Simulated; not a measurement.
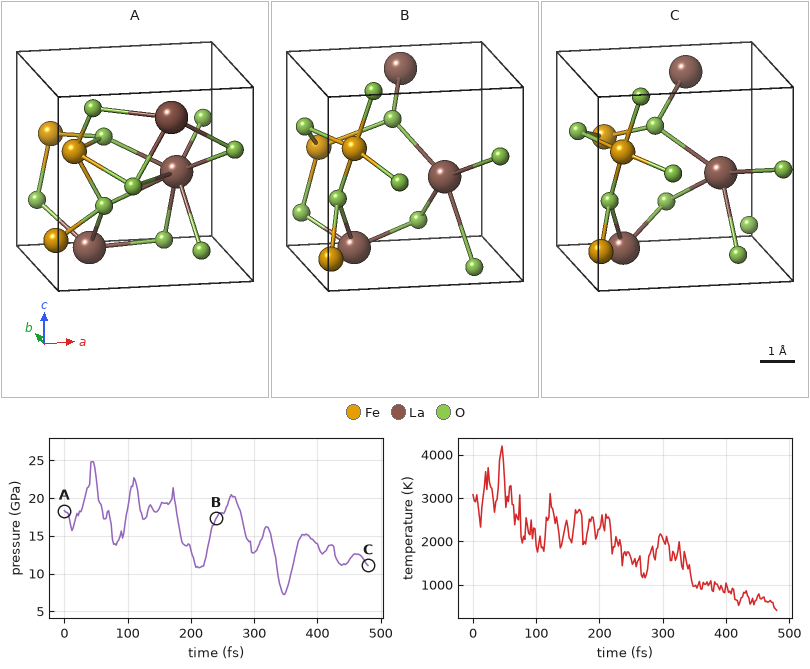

Molecular dynamics of an amorphous cell of composition LaFeO$_{3}$ (15 atoms in the cell), 480 fs long. Frames (A at 0 fs, B at 240 fs, C at 480 fs) and the history of the run. The picture is a ball-and-stick view of the simulation cell, seen slightly off an axis. Atoms that leave the cell re-enter on the other side. Bonds to atoms that aren't drawn are left out.

The calculation used DFT PBE, scalar-relativistic, plane waves, PAW. Settings: plane-wave cutoff 420 eV; k-point mesh 1 × 1 × 1; Gaussian smearing 0.1 eV; spin collinear; Langevin thermostat (NVT); set temperature 3300 K at the start, ramped to 300 K; time step 2 fs; friction 0.04 per fs.

The input:
```yaml
crystal:
  lattice:
    - [5.8671469032, 0.0, 0.0]
    - [0.0, 5.8671469032, 0.0]
    - [0.0, 0.0, 5.8671469032]
  atoms:
    - { symbol: Fe, position: [0.0318782389, 0.2221750103, 0.2020246924], spin: 2.705 }
    - { symbol: Fe, position: [0.1481676049, 0.895302265, 0.5895981776], spin: 2.705 }
    - { symbol: Fe, position: [0.1526090639, 0.3447503067, 0.626145905], spin: 2.705 }
    - { symbol: La, position: [0.7017272223, 0.4608251601, 0.4669981984] }
    - { symbol: La, position: [0.5841014807, 0.0317157232, 0.8530978932] }
    - { symbol: La, position: [0.2893152652, 0.6219702833, 0.0590436639] }
    - { symbol: O, position: [0.8799182953, 0.6581414969, 0.6901146789] }
    - { symbol: O, position: [0.7618531745, 0.1445652544, 0.1311591898] }
    - { symbol: O, position: [0.3863428936, 0.0244766513, 0.5095545344] }
    - { symbol: O, position: [0.3558757508, 0.5906753317, 0.6347170683] }
    - { symbol: O, position: [0.6568004933, 0.5535227132, 0.0969678181] }
    - { symbol: O, position: [0.2980737997, 0.3103615236, 0.3465806421] }
    - { symbol: O, position: [0.2222898042, 0.2223163971, 0.874113741] }
    - { symbol: O, position: [0.0727669009, 0.8662536969, 0.2586256436] }
    - { symbol: O, position: [0.9313079686, 0.1377777544, 0.6446518958] }
basis:
  ecutwfc: 420
kpoints:
  mp_grid: { grid: [1, 1, 1] }
hamiltonian:
  xc: pbe
scf:
  occupations: { method: gaussian, width: 0.1 }
  lower_state_search: "off"
  convergence: { dr2_threshold: 1.0e-06 }
output:
  forces: true
  stress: true
  eigenvalues: true
  populations: true
magnetization:
  spin_polarized: true
md:
  timestep: 2.0
  n_steps: 240
  ensemble: nvt_langevin
  friction: 0.04
  temperature: 3300
  initial_velocities: maxwell_boltzmann
  seed: 333154
  temperature_schedule: [{ n_steps: 240, end_temperature: 300 }]
```

Run as
```bash
dft run input.yaml --threads 8 --pin off --max-ram 14336MiB --backend cpu --events-out ev --progress --plain --runs-dir out
```

> What happens in this trajectory?

Over the second half the temperature averages 1179 K (spread ±477 K). The temperature falls (2293 K in the second quarter, 779 K in the last), as the thermostat's set value was ramped down. The potential energy still changes at the end, so equilibrium isn't shown. The potential energy in the second half lies on average 372 meV per atom below the first frame. The first frame is far from relaxed (forces up to 5.1 eV/Å), so much of the motion is the structure settling. The mean pressure there is 13.9 GPa. In the second half of the run the atoms are, in the root-mean-square, this far from where they began (common drift taken out): O 0.84 Å, Fe 0.51 Å, La 0.41 Å. Against the typical shortest distance between atoms in the first frame, about 1.9 Å these are large excursions, but over 480 fs one can't yet tell strong vibration from the start of diffusion. 1 of the 15 free atoms end more than three quarters of that spacing from the start.

Limits of the set-up: the periodic images lie only 5.9 Å apart, so the values are limited by the cell's size.

The PBE dynamics run behind this (15 atoms in its input) took 3.3 min of wall time on 8 threads of Intel Xeon 6975P-C (Granite Rapids), with a peak memory of 0.59 GiB. The host was shared, so the time is rough. The program was a development build.
